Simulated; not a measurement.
System: Sn.

```cif
data_structure
_symmetry_space_group_name_H-M 'P 1'
_symmetry_Int_Tables_number 1
_cell_length_a 3.5912
_cell_length_b 3.6931
_cell_length_c 5.0508
_cell_angle_alpha 90.000
_cell_angle_beta 90.000
_cell_angle_gamma 90.000
_cell_volume 66.99
loop_
_atom_site_label
_atom_site_type_symbol
_atom_site_fract_x
_atom_site_fract_y
_atom_site_fract_z
_atom_site_occupancy
Sn1 Sn 0.00000 0.00000 0.00000 1
Sn2 Sn 0.50000 0.50000 0.50000 1
```

Space group Immm; a structure from a database of computed crystals, not necessarily the ambient phase; changed on purpose from its base cell (strain +0.040 along x and y, +0.080 along z, atoms carried along); computed pressure about −8 GPa in this cell.

Level of theory: DFT PBEsol+D3(BJ), scalar-relativistic, plane waves, PAW.

What can the converged valence pseudo-density and electron localisation function tell about the bonding?

Answer. Sn–Sn (3.59 Å): ρ at the midpoint is about 0.1 e/Å³; the ELF is about 0.25 at the midpoint; no shared electron pair shows on this line.

Does the calculation make it a metal, or give it a gap?

Answer. It has no gap at the Fermi level at this level of theory.

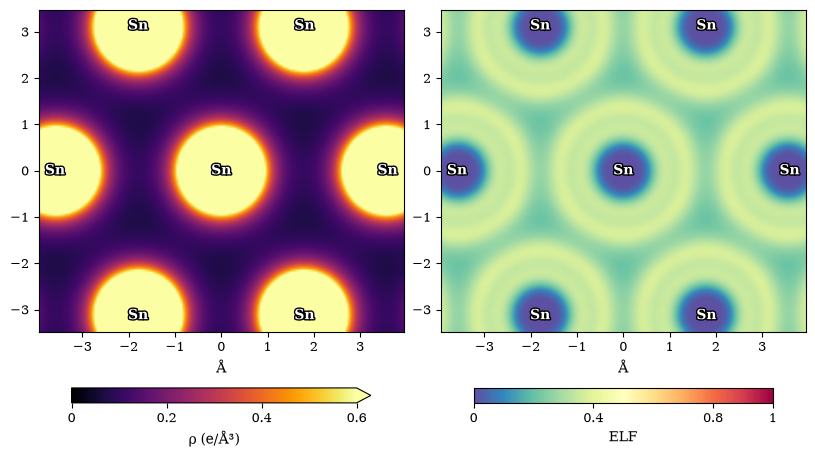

Computed valence pseudo-density and electron localisation function on the (011) plane of the conventional cell, in this order. 

In a PAW calculation such maps are meaningful between the atoms, not at the nuclei.

Run time: the PBEsol+D3(BJ) single point behind this needed 52 s (wall time) on one thread of Intel Xeon at 2.5 GHz (Skylake/Cascade Lake), with a peak memory of 0.68 GiB. The command was `dft run input.yaml --threads 1 --pin off --max-ram 2560MiB --backend cpu --events-out ev --progress --plain --runs-dir out`. The host was shared, so the time is rough. The program was a development build.
